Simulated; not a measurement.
# Run report: C$_{7}$H$_{2}$, geometry relaxation (part 1 of 3)

System: C$_{7}$H$_{2}$ (slab, 36 atoms in the cell).
Method: DFT, PBE, plane waves, PAW, no spin polarisation.

The structure derives from an entry of the Crystallography Open Database. Some settings of this run were made unusual or wrong on purpose. The input holds or restrains some coordinates.

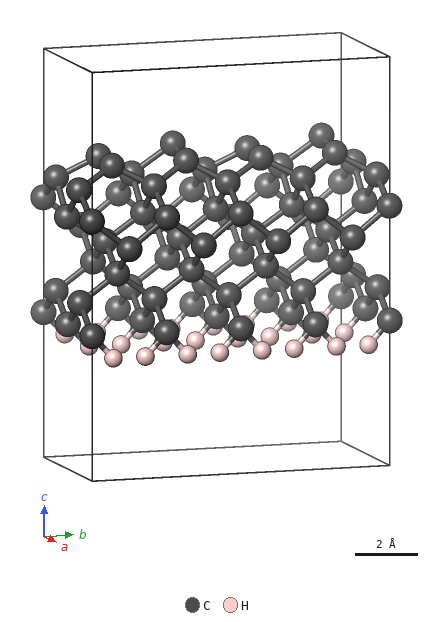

The structure as given in the input (ball-and-stick view of the 1 × 2 repeat of the cell, with the vacuum cut short, seen slightly off an axis). An atom can appear more than once, as a periodic image.

### What the run reported

```tsv
quantity	value
outcome	converged under the restraints of the input
electrons treated	120
free energy	−7134.6010 eV
Fermi energy	2.648 eV
gap on the k-point mesh	1.16 eV
final volume	481.13 Å³
largest force (length of the vector) at the end, held atoms and coordinates included	5.015 eV/Å
hardware	4 threads of AMD EPYC (Zen 5), 16 GiB of memory available, shared host
wall time	20 s (CPU time 76 s)
peak memory	1.3 GiB
```

### Remarks

This input holds a deliberate fault: relaxation steps far too long (`relax.max_displacement`). The run converged; whether the setting changed the result can't be told without a sound run beside it.

### Input
```yaml
crystal:
  lattice:
    - [5.0508284795, 0.0, 0.0]
    - [0.0, 5.0508284795, 0.0]
    - [0.0, 0.0, 18.8596184069]
  atoms:
    - { symbol: C, position: [0.5, 0.5, 0.2466861049] }
    - { symbol: C, position: [0.5, 0.0, 0.2466861049] }
    - { symbol: C, position: [0.0, 0.5, 0.2466861049] }
    - { symbol: C, position: [0.0, 0.0, 0.2466861049] }
    - { symbol: C, position: [0.75, 0.5, 0.294028991] }
    - { symbol: C, position: [0.75, 0.0, 0.294028991] }
    - { symbol: C, position: [0.25, 0.5, 0.294028991] }
    - { symbol: C, position: [0.25, 0.0, 0.294028991] }
    - { symbol: C, position: [0.75, 0.75, 0.3413718772] }
    - { symbol: C, position: [0.75, 0.25, 0.3413718772] }
    - { symbol: C, position: [0.25, 0.75, 0.3413718772] }
    - { symbol: C, position: [0.25, 0.25, 0.3413718772] }
    - { symbol: C, position: [0.0009981221, 0.75, 0.394028375] }
    - { symbol: C, position: [0.0019597389, 0.25, 0.3944498822] }
    - { symbol: C, position: [0.4993244724, 0.75, 0.3865655095] }
    - { symbol: C, position: [0.4993717675, 0.25, 0.3876248134] }
    - { symbol: C, position: [0.0017137281, -0.0026941039, 0.4458151134] }
    - { symbol: C, position: [0.0017137281, 0.5026941039, 0.4458151134] }
    - { symbol: C, position: [0.4975728907, -0.0058917311, 0.4329851701] }
    - { symbol: C, position: [0.4975728907, 0.5058917311, 0.4329851701] }
    - { symbol: C, position: [0.2702432071, -0.0045728955, 0.491653154] }
    - { symbol: C, position: [0.2702432071, 0.5045728955, 0.491653154] }
    - { symbol: C, position: [0.7335204652, -0.001877746, 0.4888879008] }
    - { symbol: C, position: [0.7335204652, 0.501877746, 0.4888879008] }
    - { symbol: C, position: [0.3659291149, 0.25, 0.5293042088] }
    - { symbol: C, position: [0.3626925857, 0.75, 0.544044698] }
    - { symbol: C, position: [0.6394891646, 0.25, 0.5239860958] }
    - { symbol: C, position: [0.6354325021, 0.75, 0.5257109059] }
    - { symbol: H, position: [0.5, 0.642297379, 0.2067119476] }
    - { symbol: H, position: [0.5, 0.357702621, 0.2067119476] }
    - { symbol: H, position: [0.5, 0.142297379, 0.2067119476] }
    - { symbol: H, position: [0.5, -0.142297379, 0.2067119476] }
    - { symbol: H, position: [0.0, 0.3577812996, 0.2066501452] }
    - { symbol: H, position: [0.0, 0.6422187004, 0.2066501452] }
    - { symbol: H, position: [0.0, -0.1422187004, 0.2066501452] }
    - { symbol: H, position: [0.0, 0.1422187004, 0.2066501452] }
basis:
  ecutwfc: 420
kpoints:
  mp_grid: { grid: [5, 5, 1] }
hamiltonian:
  xc: pbe
scf:
  occupations: { method: gaussian, width: 0.05 }
  max_iter: 75
output:
  forces: true
  eigenvalues: true
relax:
  adjacent_minimum: "off"
  f_tol: 0.03
  max_steps: 30
  constraints:
    - { sites: [0, 1, 2, 3, 4, 5, 6, 7, 8, 9, 10, 11, 28, 29, 30, 31, 32, 33, 34, 35] }
    - { sites: [24, 25], fix: z }
  max_displacement: 5.0
efield:
  axis: 3
  dipole_correction: true
  ramp_width: 0.04
```

Launch command:
```bash
dft run input.yaml --threads 4 --pin off --max-ram 12288MiB --backend cpu --events-out ev --progress --plain --runs-dir out
```

### The program's output
```
The last accepted step is kept in [file] (removed where the run ends without a failure and the disk answers)
Engine: dft, x86_64-unknown-linux-gnu
Pseudopotentials: kind: paw
Pseudopotential: C, paw, valence charge 4, recommended cutoff 420 eV (normal), C.paw
Pseudopotential: H, paw, valence charge 1, recommended cutoff 420 eV (normal), H.paw
Functional definition: PBE
  parameter kappa = 0.804
  parameter beta = 0.06672455060314922
  exchange = pbe_x(kappa = kappa, mu = beta*pi^2/3)
  correlation = pbe_c(beta = beta)
Crystal: 36 atoms, lattice volume = 481.125 Å³
Basis set: ecut = 420 eV, 9419 PW (Γ), exchange–correlation on 72×72×256 points (8 copies of the dense FFT grid, shifted against one another)
Bands: 96, of which v1, the nominal top of the filled ones, is band 60 counted from 1 (59 counted from 0)
Symmetry: 2 space group operations
Space group: Pm (ITA 6), of the structure as read, at distance tolerance 7.8e-5 Å
k-points: 9 of 25 (time reversal used)
Non-local potential: C, projectors of the file, l = 0: 2, l = 1: 2, l = 2: 1
Non-local potential: H, projectors of the file, l = 0: 2, l = 1: 1
PAW form: soft (Blöchl's): semilocal exchange-correlation on the pseudo side does not see the compensation charge
PAW one-centre angular grid: C, 110 points (default); XC on 64 Gauss nodes
PAW one-centre angular grid: H, 110 points (default); XC on 64 Gauss nodes
Initial density: superposition of atomic densities (neutral atoms: chi_scale 0, normalization atom), corrected by the library's trained network
Initial wavefunctions: pseudopotential atomic-orbital guess
Functional: x = pbe(κ = 0.804, μ = 0.2195149727645171), c = pbe(β = 0.06672455060314922)
SCF iter   1: F=—  HF=-7134.845487 eV  |F-HF|=—  |Δ(HF+E_count)|=         —  Δρ=1.19e-2  dr2=1.75e0  ethr=1.77e-3  p=-0.322 e·Å  D=-1.21e-1 V/Å  ΔV_dip=2.28 eV  dr2_dipole=7.99e-2  V_vac-E_F(+/−)=4.62/2.33 eV  ⟨swp⟩=8.7  Hψ=5031  notcnv=0  defer=175
efield: sawtooth ramp at fractional position 0.8553 (placed from the atoms, in the widest stretch of the axis that holds none; the zero of the levels goes with the place), width 0.0400; the density the first Hamiltonian is built on has a dipole p = -0.322 e·Å; the dipole correction subtracts the counter field D = -1.21e-1 V/Å, which shifts the + side's vacuum level by +2.28 eV against the − side's; the planar-averaged density in the ramp window peaks in size at 1.8e-4 e/Å³
preconditioner: auto → Resta (q_TF=auto, 2.165 Å⁻¹)  ε∞=2.5  [insulator: Δε(μ)=0.767 eV  Ē_g=15.101 eV  σ=0.050 eV  W_gap=1.00  n_scr=84 (ndim 8)  ℏωp=18.5 eV  f_vac=0.537  D(μ)=0.00/eV (n_scr^D=0)  ε∞_Penn≈2.5  vacuum switching on, ρ_ref=1.7e-2 e/Å³]
SCF iter   2: F=—  HF=-7134.617867 eV  |F-HF|=—  |Δ(HF+E_count)|=   2.28e-1  Δρ=9.49e-3  dr2=6.93e-1  ethr=1.46e-3  p=-0.513 e·Å  D=-1.93e-1 V/Å  ΔV_dip=3.64 eV  dr2_dipole=2.46e-2  V_vac-E_F(+/−)=5.44/1.80 eV  ⟨swp⟩=2.4  Hψ=1252  notcnv=0  defer=278
SCF iter   3: F=—  HF=-7134.533089 eV  |F-HF|=—  |Δ(HF+E_count)|=   8.48e-2  Δρ=3.48e-3  dr2=6.62e-2  ethr=5.78e-4  p=-0.473 e·Å  D=-1.78e-1 V/Å  ΔV_dip=3.35 eV  dr2_dipole=4.11e-3  V_vac-E_F(+/−)=5.21/1.85 eV  ⟨swp⟩=2.0  Hψ=1085  notcnv=0  defer=279
SCF iter   4: F=—  HF=-7134.526420 eV  |F-HF|=—  |Δ(HF+E_count)|=   6.67e-3  Δρ=1.55e-3  dr2=8.73e-3  ethr=5.52e-5  p=-0.517 e·Å  D=-1.94e-1 V/Å  ΔV_dip=3.67 eV  dr2_dipole=7.42e-4  V_vac-E_F(+/−)=5.30/1.64 eV  ⟨swp⟩=2.0  Hψ=1050  notcnv=0  defer=280
SCF iter   5: F=—  HF=-7134.528163 eV  |F-HF|=—  |Δ(HF+E_count)|=   1.74e-3  Δρ=4.47e-4  dr2=1.19e-3  ethr=7.28e-6  p=-0.556 e·Å  D=-2.09e-1 V/Å  ΔV_dip=3.94 eV  dr2_dipole=1.88e-5  V_vac-E_F(+/−)=5.38/1.44 eV  ⟨swp⟩=2.6  Hψ=1093  notcnv=0  defer=280
SCF iter   6: F=—  HF=-7134.528278 eV  |F-HF|=—  |Δ(HF+E_count)|=   1.15e-4  Δρ=2.07e-4  dr2=1.79e-4  ethr=9.92e-7  p=-0.561 e·Å  D=-2.11e-1 V/Å  ΔV_dip=3.98 eV  dr2_dipole=4.03e-6  V_vac-E_F(+/−)=5.39/1.41 eV  ⟨swp⟩=2.1  Hψ=1307  notcnv=0  defer=282
SCF iter   7: F=—  HF=-7134.528295 eV  |F-HF|=—  |Δ(HF+E_count)|=   1.73e-5  Δρ=9.60e-5  dr2=4.20e-5  ethr=1.49e-7  p=-0.563 e·Å  D=-2.12e-1 V/Å  ΔV_dip=3.99 eV  dr2_dipole=1.81e-6  V_vac-E_F(+/−)=5.39/1.40 eV  ⟨swp⟩=2.0  Hψ=1116  notcnv=0  defer=282
SCF iter   8: F=-7134.528297 eV  HF=-7134.528297 eV  |F-HF|=8.54e-8  |Δ(HF+E_count)|=   2.06e-6  Δρ=2.34e-5  dr2=2.44e-6  ethr=1.87e-8  p=-0.564 e·Å  D=-2.12e-1 V/Å  ΔV_dip=4.00 eV  dr2_dipole=8.84e-8  V_vac-E_F(+/−)=5.40/1.39 eV  ⟨swp⟩=30.8  Hψ=7658  notcnv=0
SCF 1 converged in 8 iterations: F = -7134.528297 eV  dr2 = 2.44e-6
  greatest PAW one-centre occupation: 0.670 electrons in one spin orbital (limit 2), on the C atom at site 1 (counted from 0), in its partial waves of l = 0
relax step   1: F+E_penalty+E_count = -7134.52829741 eV  Δ(F+E_penalty+E_count) = +0.000e0 eV  max|allowed force component| = 9.539e-1 eV/Å  Δτ_max = 0.0000 Å  (8 SCF iters, dr2 threshold 2.25e-5 eV, accepted)
Initial density: handed on by an earlier stage of this run
Initial wavefunctions: those handed on with the density
iter 1 solved again at ethr=1.83e-5 eV; its pass at ethr=3.10e-3 eV (dr2=2.20e-2 eV) is discarded
SCF iter   1: F=—  HF=-7134.594911 eV  |F-HF|=—  |Δ(HF+E_count)|=         —  Δρ=2.67e-3  dr2=2.14e-2  ethr=1.83e-5  p=-0.564 e·Å  D=-2.12e-1 V/Å  ΔV_dip=4.00 eV  dr2_dipole=1.69e-4  V_vac-E_F(+/−)=5.40/1.39 eV  ⟨swp⟩=2.0  Hψ=2504  notcnv=0  defer=275
efield: sawtooth ramp at fractional position 0.8553 (handed on by an earlier solve), width 0.0400; the density the first Hamiltonian is built on has a dipole p = -0.564 e·Å; the dipole correction subtracts the counter field D = -2.12e-1 V/Å, which shifts the + side's vacuum level by +4.00 eV against the − side's; the planar-averaged density in the ramp window peaks in size at 3.9e-6 e/Å³
preconditioner: auto → Resta (q_TF=auto, 2.165 Å⁻¹)  ε∞=2.5  [insulator: Δε(μ)=1.126 eV  Ē_g=15.171 eV  σ=0.050 eV  W_gap=1.00  n_scr=84 (ndim 8)  ℏωp=18.5 eV  f_vac=0.542  D(μ)=0.00/eV (n_scr^D=0)  ε∞_Penn≈2.5  vacuum switching on, ρ_ref=1.7e-2 e/Å³]
SCF iter   2: F=—  HF=-7134.590908 eV  |F-HF|=—  |Δ(HF+E_count)|=   4.00e-3  Δρ=1.19e-3  dr2=3.99e-3  ethr=1.79e-5  p=-0.570 e·Å  D=-2.14e-1 V/Å  ΔV_dip=4.04 eV  dr2_dipole=1.62e-4  V_vac-E_F(+/−)=5.41/1.37 eV  ⟨swp⟩=2.0  Hψ=878  notcnv=0  defer=275
SCF iter   3: F=—  HF=-7134.590468 eV  |F-HF|=—  |Δ(HF+E_count)|=   4.39e-4  Δρ=6.51e-4  dr2=1.54e-3  ethr=3.33e-6  p=-0.563 e·Å  D=-2.12e-1 V/Å  ΔV_dip=3.99 eV  dr2_dipole=3.52e-6  V_vac-E_F(+/−)=5.38/1.39 eV  ⟨swp⟩=2.0  Hψ=1026  notcnv=0  defer=275
SCF iter   4: F=—  HF=-7134.590407 eV  |F-HF|=—  |Δ(HF+E_count)|=   6.18e-5  Δρ=3.41e-4  dr2=8.50e-4  ethr=1.28e-6  p=-0.559 e·Å  D=-2.10e-1 V/Å  ΔV_dip=3.97 eV  dr2_dipole=3.41e-5  V_vac-E_F(+/−)=5.36/1.39 eV  ⟨swp⟩=2.0  Hψ=1004  notcnv=0  defer=275
SCF iter   5: F=—  HF=-7134.590296 eV  |F-HF|=—  |Δ(HF+E_count)|=   1.10e-4  Δρ=6.28e-5  dr2=1.37e-5  ethr=7.08e-7  p=-0.561 e·Å  D=-2.11e-1 V/Å  ΔV_dip=3.98 eV  dr2_dipole=1.17e-6  V_vac-E_F(+/−)=5.36/1.38 eV  ⟨swp⟩=2.0  Hψ=851  notcnv=0  defer=275
SCF iter   6: F=-7134.590298 eV  HF=-7134.590298 eV  |F-HF|=2.22e-7  |Δ(HF+E_count)|=   1.52e-6  Δρ=2.35e-5  dr2=2.05e-6  ethr=1.14e-8  p=-0.561 e·Å  D=-2.11e-1 V/Å  ΔV_dip=3.98 eV  dr2_dipole=1.65e-7  V_vac-E_F(+/−)=5.36/1.39 eV  ⟨swp⟩=18.0  Hψ=5709  notcnv=0
SCF 2 converged in 6 iterations: F = -7134.590298 eV  dr2 = 2.05e-6
relax step   2: F+E_penalty+E_count = -7134.59029757 eV  Δ(F+E_penalty+E_count) = -6.200e-2 eV  max|allowed force component| = 4.047e-1 eV/Å  Δτ_max = 0.0278 Å  (6 SCF iters, dr2 threshold 5.69e-5 eV, accepted)
SCF iter   1: F=—  HF=-7134.603063 eV  |F-HF|=—  |Δ(HF+E_count)|=         —  Δρ=1.67e-3  dr2=1.04e-2  ethr=5.32e-5  p=-0.561 e·Å  D=-2.11e-1 V/Å  ΔV_dip=3.98 eV  dr2_dipole=3.43e-5  V_vac-E_F(+/−)=5.37/1.39 eV  ⟨swp⟩=2.0  Hψ=1641  notcnv=0  defer=265
efield: sawtooth ramp at fractional position 0.8553 (handed on by an earlier solve), width 0.0400; the density the first Hamiltonian is built on has a dipole p = -0.561 e·Å; the dipole correction subtracts the counter field D = -2.11e-1 V/Å, which shifts the + side's vacuum level by +3.98 eV against the − side's; the planar-averaged density in the ramp window peaks in size at 4.1e-6 e/Å³
preconditioner: auto → Resta (q_TF=auto, 2.165 Å⁻¹)  ε∞=2.5  [insulator: Δε(μ)=1.145 eV  Ē_g=15.156 eV  σ=0.050 eV  W_gap=1.00  n_scr=84 (ndim 8)  ℏωp=18.5 eV  f_vac=0.542  D(μ)=0.00/eV (n_scr^D=0)  ε∞_Penn≈2.5  vacuum switching on, ρ_ref=1.7e-2 e/Å³]
SCF iter   2: F=—  HF=-7134.601354 eV  |F-HF|=—  |Δ(HF+E_count)|=   1.71e-3  Δρ=8.58e-4  dr2=3.45e-3  ethr=8.63e-6  p=-0.563 e·Å  D=-2.12e-1 V/Å  ΔV_dip=3.99 eV  dr2_dipole=2.11e-5  V_vac-E_F(+/−)=5.37/1.37 eV  ⟨swp⟩=2.0  Hψ=1347  notcnv=0  defer=264
SCF iter   3: F=—  HF=-7134.600640 eV  |F-HF|=—  |Δ(HF+E_count)|=   7.14e-4  Δρ=4.85e-4  dr2=9.92e-4  ethr=2.87e-6  p=-0.561 e·Å  D=-2.11e-1 V/Å  ΔV_dip=3.98 eV  dr2_dipole=2.91e-5  V_vac-E_F(+/−)=5.36/1.38 eV  ⟨swp⟩=2.0  Hψ=1018  notcnv=0  defer=264
SCF iter   4: F=—  HF=-7134.600531 eV  |F-HF|=—  |Δ(HF+E_count)|=   1.09e-4  Δρ=2.45e-4  dr2=2.06e-4  ethr=8.27e-7  p=-0.557 e·Å  D=-2.10e-1 V/Å  ΔV_dip=3.95 eV  dr2_dipole=1.24e-5  V_vac-E_F(+/−)=5.34/1.39 eV  ⟨swp⟩=2.1  Hψ=822  notcnv=0  defer=264
SCF iter   5: F=—  HF=-7134.600503 eV  |F-HF|=—  |Δ(HF+E_count)|=   2.86e-5  Δρ=6.89e-5  dr2=1.21e-5  ethr=1.72e-7  p=-0.558 e·Å  D=-2.10e-1 V/Å  ΔV_dip=3.96 eV  dr2_dipole=1.17e-11  V_vac-E_F(+/−)=5.34/1.38 eV  ⟨swp⟩=2.0  Hψ=976  notcnv=0  defer=264
SCF iter   6: F=-7134.600503 eV  HF=-7134.600503 eV  |F-HF|=4.13e-7  |Δ(HF+E_count)|=   7.88e-7  Δρ=1.92e-5  dr2=1.42e-6  ethr=8.53e-9  p=-0.558 e·Å  D=-2.10e-1 V/Å  ΔV_dip=3.96 eV  dr2_dipole=1.06e-7  V_vac-E_F(+/−)=5.34/1.38 eV  ⟨swp⟩=17.1  Hψ=5742  notcnv=0
SCF 3 converged in 6 iterations: F = -7134.600503 eV  dr2 = 1.42e-6
```
